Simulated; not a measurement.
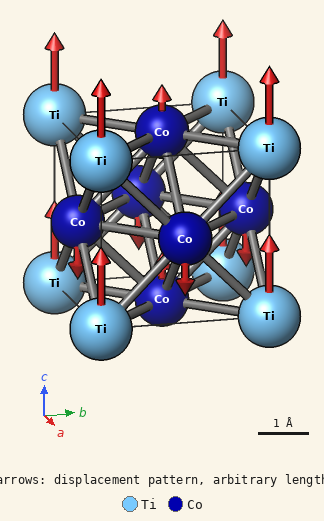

Lattice vibrations of crystalline TiCo$_{3}$, space group Pm-3m (No. 221), at the zone centre. The optical levels lie at 205 (×3), 230 (×3), 298 (×3) cm⁻¹. One mode is drawn. The red arrows are the displacements of the atoms (eigenvector over the root of the mass), of arbitrary overall length and sign. A ball-and-stick model of the cell of the calculation, seen slightly off an axis.

All numbers below come from an electronic-structure code, DFT LDA, scalar-relativistic, plane waves, PAW. Settings: plane-wave cutoff 420 eV; k-point mesh 12 × 12 × 12; occupations fermi dirac; smearing width 0.15 eV; no spin polarisation.

The frequencies depend somewhat on the k-mesh and the smearing.

**To which level does it belong?**

The level at 298 cm⁻¹. This is the T₁u mode (triply degenerate; one member of the set is drawn), the highest optical level, infrared-active by symmetry. All motion is along c; the kinetic energy is shared as Co 56 %, Ti 44 %. The crystal is a metal, so free carriers screen the infrared response.

Limits of the set-up: an element that often carries a moment was run without spin polarisation.

Cost: the LDA phonon run behind this needed 59 min of wall time on 4 threads of Intel Xeon at 2.5 GHz (Skylake/Cascade Lake), with a peak memory of 7.4 GiB. The command was `dft run input.yaml --threads 4 --pin off --max-ram 12288MiB --backend cpu --events-out ev --progress --plain --runs-dir out`. The host was shared, so the time is rough. The program was a development build.
